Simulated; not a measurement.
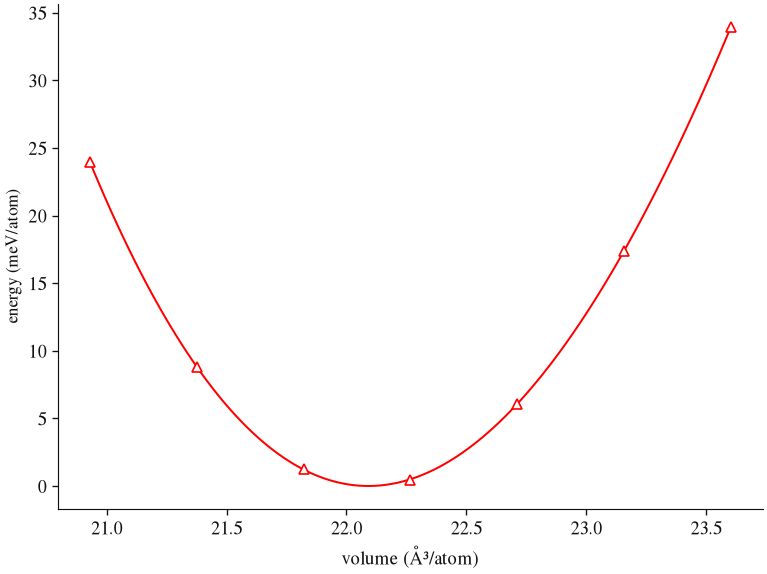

Plotted: energy against volume for C, space group P6/mmm (No. 191).

Structure:
```
CELL_PARAMETERS angstrom
2.45617 0.00000 0.00000
-1.22809 2.12711 0.00000
0.00000 0.00000 8.52380
ATOMIC_POSITIONS crystal
C 0.66667 0.33333 0.00000
C 0.33333 0.66667 0.00000
```

Computed with an electronic-structure code: plane-wave DFT, no spin polarisation; energies at scaled volumes of the given cell, shape and fractions fixed, counted from the fit's minimum, third-order Birch-Murnaghan fit. Level: HSE06.

- k mesh: 8×8×2
- occupations: Fermi–Dirac
- smearing width: 0.05 eV
- potentials: built-in PAW
- wave cutoff: 420 eV
- density cutoff: 1680 eV

From this curve and the settings, what does the calculation give for the pressure at the same points?

The pressure falls from 6.87 GPa at volume 20.93 Å³/atom to −6.82 GPa at 23.60 Å³/atom, and changes sign near 22.10 Å³/atom.

```json
{"volume (Å³/atom)": "20.93", "pressure (GPa)": "6.87"}
{"volume (Å³/atom)": "21.38", "pressure (GPa)": "4.04"}
{"volume (Å³/atom)": "21.82", "pressure (GPa)": "1.46"}
{"volume (Å³/atom)": "22.27", "pressure (GPa)": "-0.90"}
{"volume (Å³/atom)": "22.71", "pressure (GPa)": "-3.07"}
{"volume (Å³/atom)": "23.16", "pressure (GPa)": "-5.03"}
{"volume (Å³/atom)": "23.60", "pressure (GPa)": "-6.82"}
```

Note: shape and atomic fractions are frozen while scaling, which makes layered, chain and framework solids too stiff.

Run time: a run of the HSE06 equation of state behind this (2 atoms in its input) took 80 s of wall time on 2 threads of AMD EPYC 7R13 (Zen 3). The host was shared, and the program was a development build.
